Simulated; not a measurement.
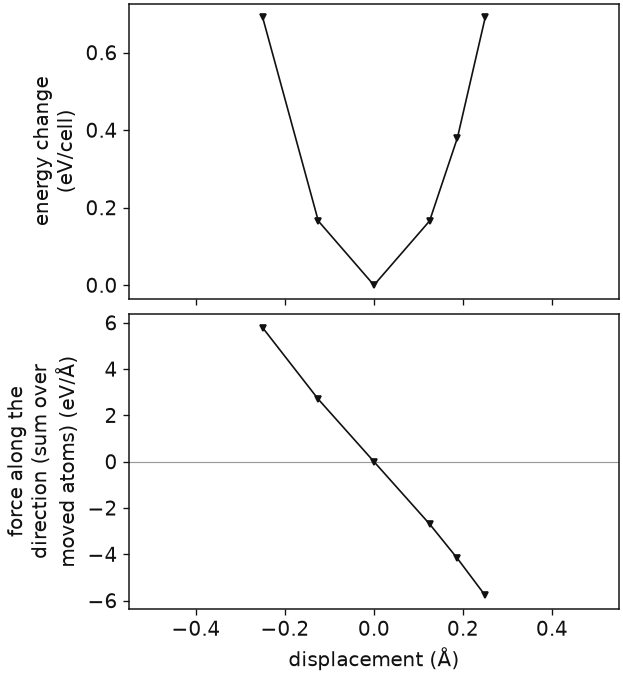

The plot gives the computed energy change and force along the direction (sum over moved atoms) against displacement for HfS₃, space group P2_1/m (No. 11).

Structure:
```xyz
8
Lattice="5.0389 0.0000 0.0178 0.0000 3.5680 0.0000 -1.1521 0.0000 9.0059" Properties=species:S:1:pos:R:3 pbc="T T T"
Hf    0.6785    2.6760    5.8826
Hf    3.2083    0.8920    3.1411
S     4.2594    2.6760    1.6058
S    -0.3726    0.8920    7.4179
S     0.6854    0.8920    4.0269
S     3.2014    2.6760    4.9968
S     1.7189    0.8920    7.4280
S     2.1679    2.6760    1.5957
```

Calculation: all atoms of one element of a crystal moved along a line, all else fixed, by plane-wave density functional theory with PAW datasets, free energies less that of the undisturbed cell; scalar-relativistic. Level: PBEsol, no spin polarisation.

- wave cutoff: 420 eV
- k mesh: 6×8×4
- occupations: Gaussian
- smearing width: 0.05 eV
- k shift: (0, 0, 0) (mesh steps)
- start: relaxed
- moved element: Hf
- direction: (0, 1, 0) (Cartesian unit vector)

The points at displacement −0.375, −0.125, 0.25 and 0.5 follow from computed ones by symmetry.

The points at displacement −0.5000 Å, −0.3750 Å, 0.3125 Å, 0.3750 Å, 0.4375 Å and 0.5000 Å are left out of the plot. What values does the calculation give there?

```csv
displacement (Å),energy change (eV/cell),force along the direction (sum over moved atoms) (eV/Å)
-0.5000,3.02,13.1
-0.3750,1.63,9.3
0.3125,1.10,-7.5
0.3750,1.63,-9.3
0.4375,2.26,-11.1
0.5000,3.02,-13.1
```

Time and hardware: 8 of the runs behind this (PBEsol single point; inputs of 8 atoms) took 25 to 42 s of wall time each (median 32 s), on 2 threads of Arm Neoverse V1. Launch command: `dft run input.yaml --threads 2 --pin off --max-ram 5120MiB --backend cpu --events-out ev --progress --plain --runs-dir out`. The hosts were shared with other jobs. The program was a development build.
